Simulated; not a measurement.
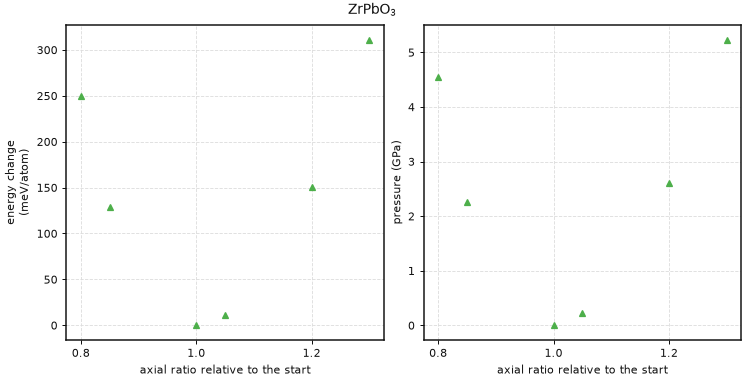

The picture above shows the energy change and pressure against relative axial ratio for ZrPbO₃, space group Amm2 (No. 38).

The given structure:
```
CELL_PARAMETERS angstrom
4.11598 0.00000 0.00000
0.00000 2.93047 2.99744
0.00000 -2.93047 2.99744
ATOMIC_POSITIONS crystal
Zr 0.50000 0.49226 0.49226
Pb 0.00000 0.04978 0.04978
O 0.50000 0.43817 0.97068
O 0.50000 0.97068 0.43817
O 0.00000 0.44211 0.44211
```

Method: deformation of a crystal at fixed volume, lengths along the axis scaled against those across it, fractional coordinates fixed, by plane-wave density functional theory with PAW datasets, free energies less that of the undisturbed cell, pressure positive in compression; scalar-relativistic. Level: PBEsol, no spin polarisation.

```csv
setting,value
wave cutoff,420 eV
k mesh,6×6×6
occupations,Gaussian
smearing width,0.05 eV
k shift,"(0, 0, 0) (mesh steps)"
start,relaxed
path,axial
axis direction,"(0, 0, 1) (Cartesian unit vector)"
```

The points at relative axial ratio 0.92, 0.96 and 1.10 are left out of the plot. What values does the calculation give there?

```json
{"axial ratio relative to the start": "0.92", "energy change (meV/atom)": "33", "pressure (GPa)": "0.533"}
{"axial ratio relative to the start": "0.96", "energy change (meV/atom)": "8", "pressure (GPa)": "0.113"}
{"axial ratio relative to the start": "1.10", "energy change (meV/atom)": "41", "pressure (GPa)": "0.758"}
```

Limits of the calculation: the atomic fractions, and in a volume scan the shape, are frozen while scaling, which makes layered, chain and framework solids too stiff.

Run times: 9 of the runs behind this (PBEsol single point; inputs of 5 atoms) took 7.5 to 9.2 s of wall time each (median 7.9 s), on one thread of Arm Neoverse V2. Launch command: `dft run input.yaml --threads 1 --pin off --max-ram 2560MiB --backend cpu --events-out ev --progress --plain --runs-dir out`. The hosts were shared, and the program was a development build.
